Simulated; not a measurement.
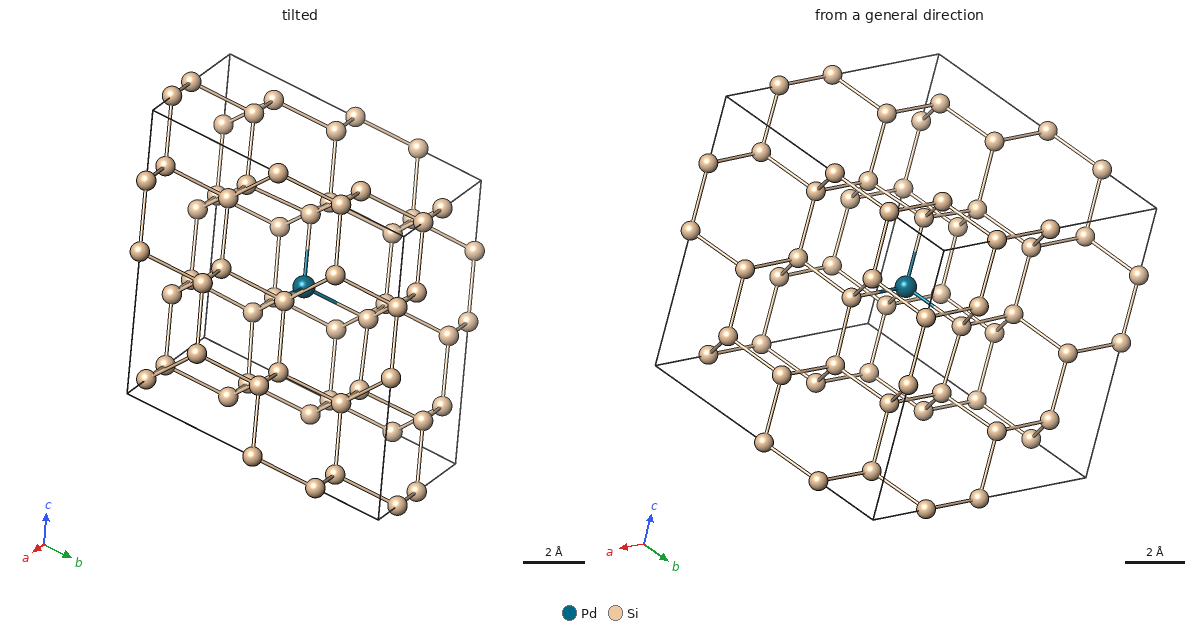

A ball-and-stick rendering, viewed slightly off an axis and from a general direction. The supercell is outlined; an atom on or near a face, edge or corner is repeated at each equivalent position. The host is Si, in a cell of 32 sites, and the cell carries a charge of +2.

### How does this supercell depart from the perfect host?

Palladium on a silicon site (a substitutional impurity). It is bonded to four Si in a tetrahedral arrangement at about 2.4 Å.

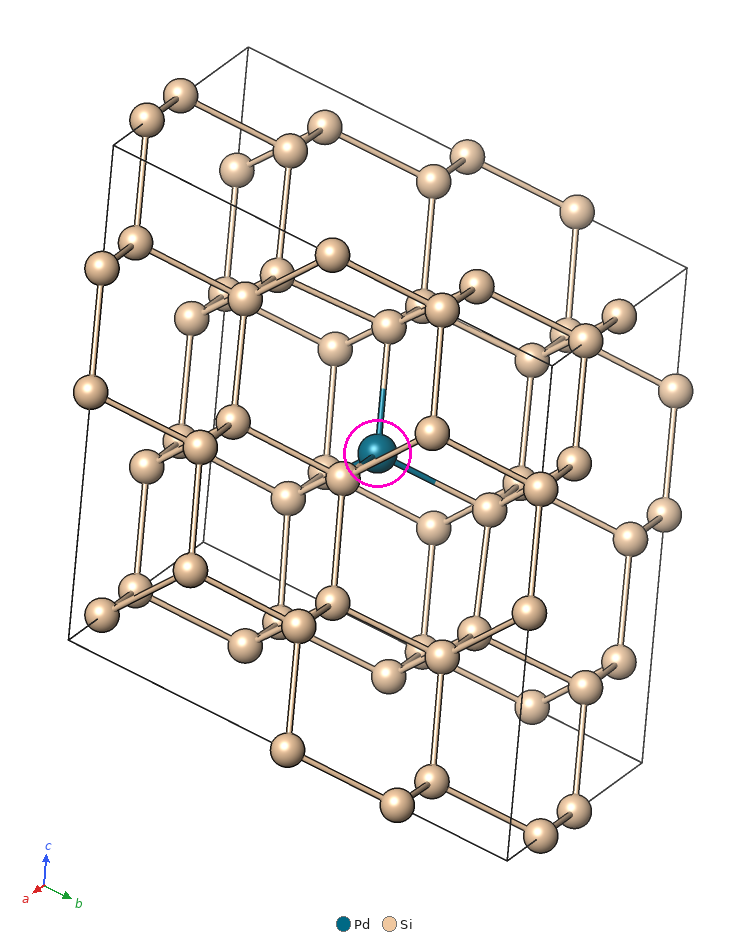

The same cell with a ring at the defect's site.

The atoms were relaxed in the host's cell with DFT PBE, scalar-relativistic, plane waves, PAW.

The PBE relaxation behind this (32 atoms in its input) needed 2.5 min of wall time on 4 threads of Intel Xeon at 2.7 GHz, with a peak memory of 2 GiB. The machine was shared, and the program was a development build.
